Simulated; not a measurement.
The structure in question:

```cif
data_structure
_symmetry_space_group_name_H-M 'P 1'
_symmetry_Int_Tables_number 1
_cell_length_a 3.6782
_cell_length_b 3.6782
_cell_length_c 11.9389
_cell_angle_alpha 90.000
_cell_angle_beta 90.000
_cell_angle_gamma 120.000
_cell_volume 139.89
loop_
_atom_site_label
_atom_site_type_symbol
_atom_site_fract_x
_atom_site_fract_y
_atom_site_fract_z
_atom_site_occupancy
Sn1 Sn 0.33333 0.66667 0.62505 1
Sn2 Sn 0.66667 0.33333 0.12505 1
S1 S 0.66667 0.33333 0.74883 1
S2 S 0.33333 0.66667 0.24883 1
S3 S 0.00000 0.00000 0.00112 1
S4 S 0.00000 0.00000 0.50112 1
```

Question: What would you see if this were drawn?

Answer: Its composition is SnS2. The atoms follow space group P6_3mc (No. 186); the Bravais lattice is primitive hexagonal. Counting shared atoms by their share gives 2 Sn, 4 S, or 6 atoms. The neighbours of Sn are six S in an octahedral arrangement at 2.59 Å. Around each S lie three Sn in a trigonal pyramidal arrangement at 2.59 Å. The contacts within bonding distance build SnS2 layers parallel to (001).

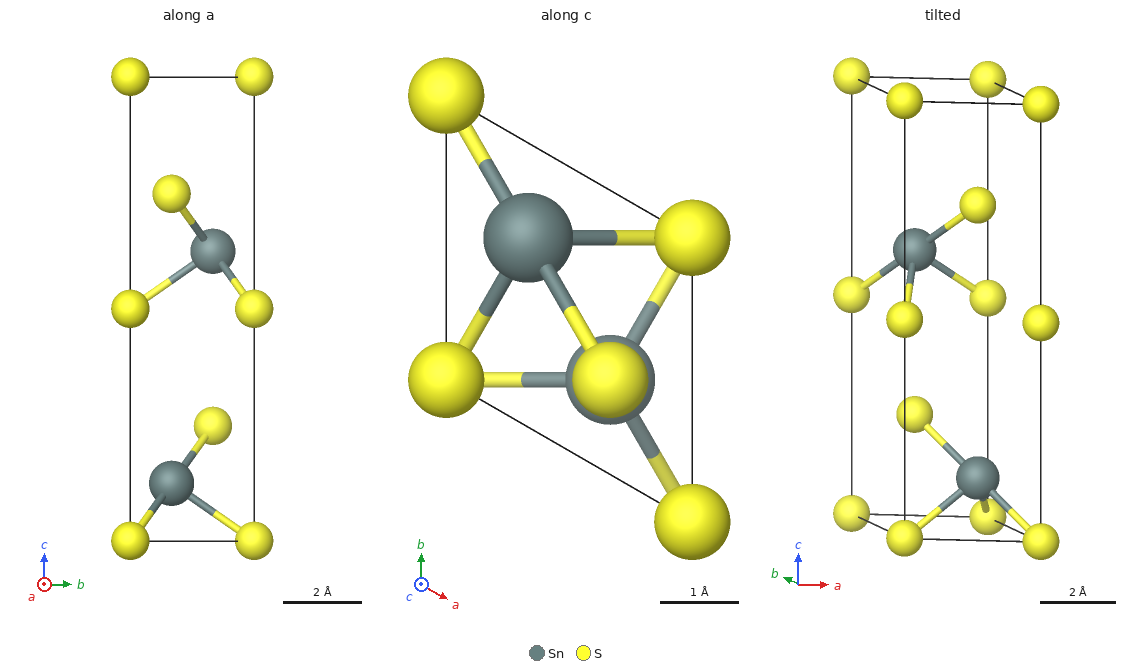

An orthographic ball-and-stick view of the structure, along the a axis, along the c axis and slightly off an axis. The parallelepiped is the conventional unit cell.

Origin of the cell: a structure listed in the Materials Project. It was relaxed at fixed volume with DFT PBE+D3(BJ), scalar-relativistic, plane waves, PAW.

The PBE+D3(BJ) fixed-volume relaxation behind this (6 atoms in its input) took 2.2 min (wall time) on one thread of Intel Xeon at 2.7 GHz, with a peak memory of 0.52 GiB. The command was `dft run input.yaml --threads 1 --pin off --max-ram 2560MiB --backend cpu --events-out ev --progress --plain --runs-dir out`. The host was shared with other jobs. The program was a development build.
